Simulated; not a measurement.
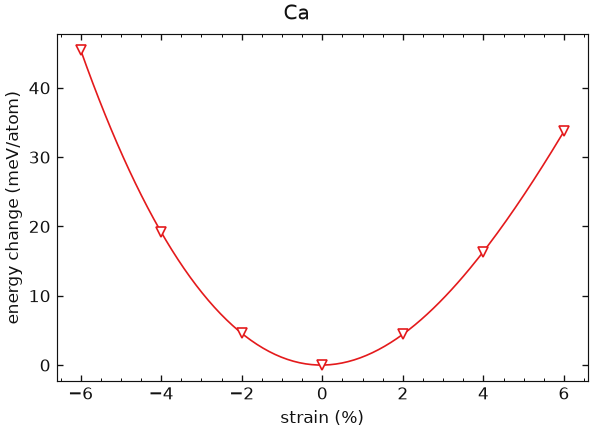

The plot gives the computed energy change against strain for Ca, space group P6_3/mmc (No. 194).

Structure:
```xyz
4
Lattice="3.9022 0.0000 0.0000 -1.9511 3.3794 0.0000 0.0000 0.0000 12.8086" Properties=species:S:1:pos:R:3 pbc="T T T"
Ca    0.0000    0.0000    0.0000
Ca    0.0000    2.2529    3.2021
Ca    0.0000    0.0000    6.4043
Ca    1.9511    1.1265    9.6064
```

Calculation: energy, stress and cell of a relaxed crystal along a series of strains, atoms and what the cell freedom names relaxed within the symmetry; stress is positive in compression; plane waves with PAW datasets, Γ-centred k mesh; energies extrapolated to zero smearing. Level: PBE, no spin polarisation.

```csv
setting,value
wave cutoff,420 eV
k mesh,15×15×4
occupations,Gaussian
smearing width,0.1 eV
strain kind,biaxial in the ab plane
cell freedom,length and tilt of c free
```

From this curve and the settings, what does the calculation give for the volume change, c/a and stress xx at the same points?

The volume change rises from −10.02 % at strain −6 % to 9.37 % at 6 %. The c/a falls from 3.5558 at strain −6 % to 3.0141 at 6 %. The stress xx falls from 3.30 GPa at strain −6 % to −1.84 GPa at 6 %, and changes sign near 0 %.

| strain (%) | volume change (%) | c/a | stress xx (GPa) |
| --- | --- | --- | --- |
| −6 | −10.02 | 3.5558 | 3.30 |
| −4 | −6.59 | 3.4657 | 1.99 |
| −2 | −3.27 | 3.3734 | 0.91 |
| 0 | 0.00 | 3.2824 | 0.00 |
| 2 | 3.48 | 3.2008 | −0.77 |
| 4 | 6.55 | 3.1093 | −1.37 |
| 6 | 9.37 | 3.0141 | −1.84 |

Wall-clock times with 4 atoms in the input: PBE single point, 13 s; PBE cell relaxation (6 runs), 52 to 64 s each. They ran on one thread of Arm Neoverse V2. Launch command: `dft run input.yaml --threads 1 --pin off --max-ram 2560MiB --backend cpu --events-out ev --progress --plain --runs-dir out`. This isn't a like-for-like benchmark. The hosts were shared with other jobs. The program was a development build.
